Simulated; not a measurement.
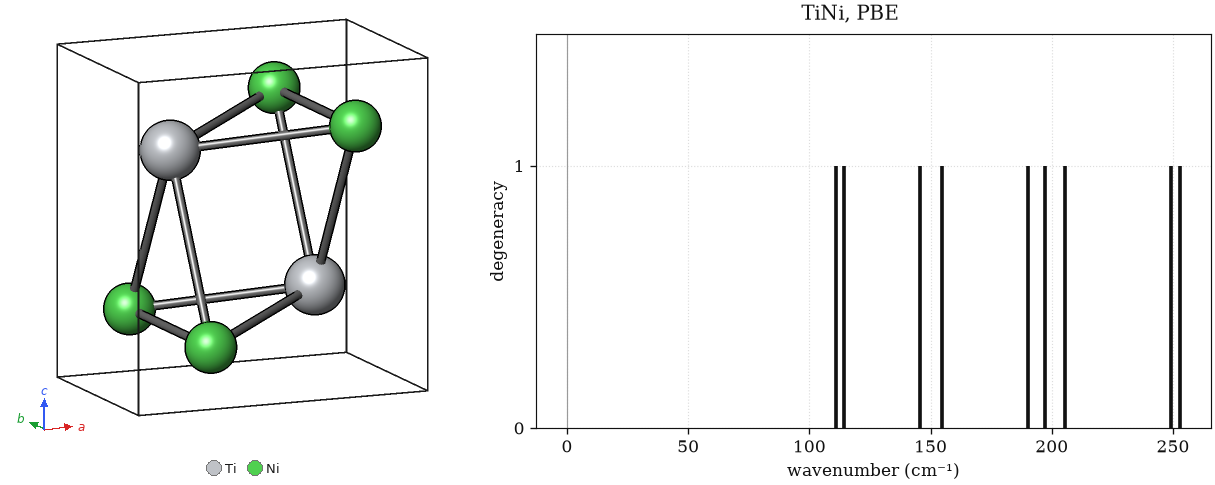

Caption: Zone-centre optical phonon frequencies (the three acoustic modes are left out) for TiNi, space group Pmma (No. 51). The conventional cell is drawn beside the plot.

No frequency is imaginary, so the structure is stable to these displacements (zone-boundary modes weren't tested here). The highest mode lies at 252.9 cm⁻¹. The optical modes lie at 111.0, 114.3, 145.8, 154.5, 190.2, 197.4, 205.3, 249.3, 252.9 cm⁻¹.

Computed with an electronic-structure code: harmonic phonon frequencies at the zone centre with atoms at rest in the given cell, without the long-range term of polar modes, the three translations left out, imaginary frequencies are negative; plane waves with PAW datasets, Γ-centred k mesh. Level: PBE, no spin polarisation.

wave cutoff 420 eV; k mesh 12×16×10; occupations Fermi–Dirac; smearing width 0.15 eV; pressure 0 GPa; phonon method linear response.

The given structure:
```cif
data_structure
_symmetry_space_group_name_H-M 'P 1'
_symmetry_Int_Tables_number 1
_cell_length_a 4.2412
_cell_length_b 2.8018
_cell_length_c 4.5844
_cell_angle_alpha 90.000
_cell_angle_beta 90.000
_cell_angle_gamma 90.000
_cell_volume 54.48
loop_
_atom_site_label
_atom_site_type_symbol
_atom_site_fract_x
_atom_site_fract_y
_atom_site_fract_z
_atom_site_occupancy
Ti1 Ti 0.25000 0.50000 0.72051 1
Ti2 Ti 0.75000 0.50000 0.27949 1
Ni1 Ni 0.25000 0.00000 0.18620 1
Ni2 Ni 0.75000 0.00000 0.81380 1
```

Caveats: bands taken in; metal sensitive to the k mesh; no spin polarisation, a magnetic state may lie lower.

Time and hardware: the PBE phonon run behind this took 21 min of wall time on one thread of Arm Neoverse V2, with a peak memory of 2 GiB. Launch command: `dft run input.yaml --threads 1 --pin off --max-ram 2560MiB --backend cpu --events-out ev --progress --plain --runs-dir out`. The host was shared, and the program was a development build.
